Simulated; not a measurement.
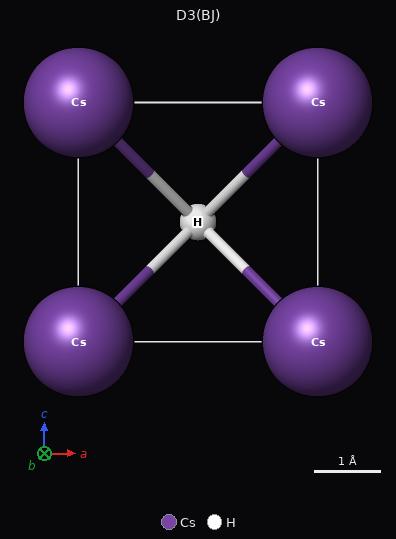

Crystalline CsH (set up in Pm-3m), relaxed (cell and atoms) with several dispersion corrections. The picture shows the result with D3(BJ). The picture is a ball-and-stick view of the cell of the calculation, seen along the b axis.

Computed with an electronic-structure code: PBEsol, built-in PAW. (plane-wave cutoff 420 eV; k-point mesh 7 × 7 × 7; occupations fermi-dirac; smearing width 0.05 eV; no spin polarisation; cell and atoms relaxed; force threshold 0.01 eV/Å)

```json
{"dispersion correction": "D3(BJ)", "volume (Å³/atom)": "24.139", "a (Å)": "3.641"}
{"dispersion correction": "D3(BJ)-ATM", "volume (Å³/atom)": "24.278", "a (Å)": "3.648"}
{"dispersion correction": "none", "volume (Å³/atom)": "?", "a (Å)": "?"}
{"dispersion correction": "D4", "volume (Å³/atom)": "24.719", "a (Å)": "3.670"}
```

Question: One row is withheld. What does the calculation give there?

Answer: With none the volume is the largest of the series, above D4 (24.719). The calculation gives 25.836 Å³/atom (a = 3.725 Å). In order of volume: D3(BJ) < D3(BJ)-ATM < D4 < none; the spread is 7.0 %.

Each member starts from this one structure; whether another phase lies lower wasn't checked.

Timing: 4 timed runs behind this (inputs of 2 atoms) took 3.1 to 3.8 s of wall time each, on 2 threads of Intel Xeon Platinum 8259CL (Skylake/Cascade Lake). Among them: PBEsol cell relaxation, 3.1 s; PBEsol+D4 cell relaxation, 3.2 s; PBEsol+D3(BJ) cell relaxation, 3.2 s. Each time covers all that its run computed. The hosts were shared, and the program was a development build.
